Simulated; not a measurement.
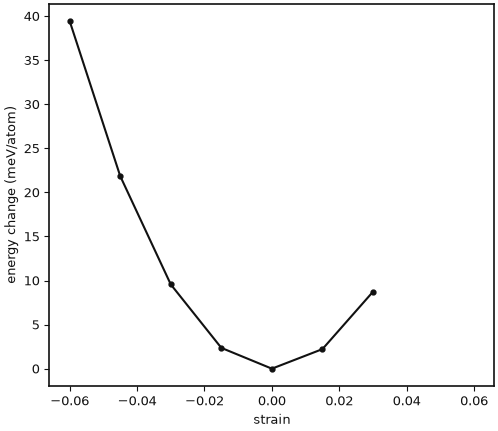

The figure shows the energy change against strain for Ti₃Al₅, space group Pmmm (No. 47).

The given structure:
```
CELL_PARAMETERS angstrom
3.88544 0.00000 0.00000
0.00000 4.00179 0.00000
0.00000 0.00000 8.05244
ATOMIC_POSITIONS crystal
Ti 0.00000 0.50000 0.26461
Ti 0.00000 0.50000 0.73539
Ti 0.50000 0.50000 0.00000
Al 0.00000 0.00000 0.00000
Al 0.00000 0.00000 0.50000
Al 0.50000 0.50000 0.50000
Al 0.50000 0.00000 0.24170
Al 0.50000 0.00000 0.75830
```

Computed with an electronic-structure code: homogeneous strain of a crystal along one Voigt pattern with engineering shear, fractional coordinates fixed, by plane-wave density functional theory with PAW datasets, free energies less that of the undisturbed cell; scalar-relativistic. Level: PBEsol, no spin polarisation.

- wave cutoff: 420 eV
- k mesh: 10×10×6
- occupations: Gaussian
- smearing width: 0.15 eV
- k shift: (0, 0, 0) (mesh steps)
- start: relaxed
- strain pattern: (0, 0, 1, 0, 0, 0) (xx yy zz yz xz xy with engineering shear)

The points at strain 0.0450, 0.0525 and 0.0600 are left out of the plot. What values does the calculation give there?

```
strain  energy change (meV/atom)
0.0450                     19.23
0.0525                     25.87
0.0600                     33.40
```

Cost: 10 of the runs behind this (PBEsol single point; inputs of 8 atoms) needed 14 to 23 s of wall time each (median 17 s), on 2 threads of Arm Neoverse V2. Launch command: `dft run input.yaml --threads 2 --pin off --max-ram 5120MiB --backend cpu --events-out ev --progress --plain --runs-dir out`. The hosts were shared, and the program was a development build.
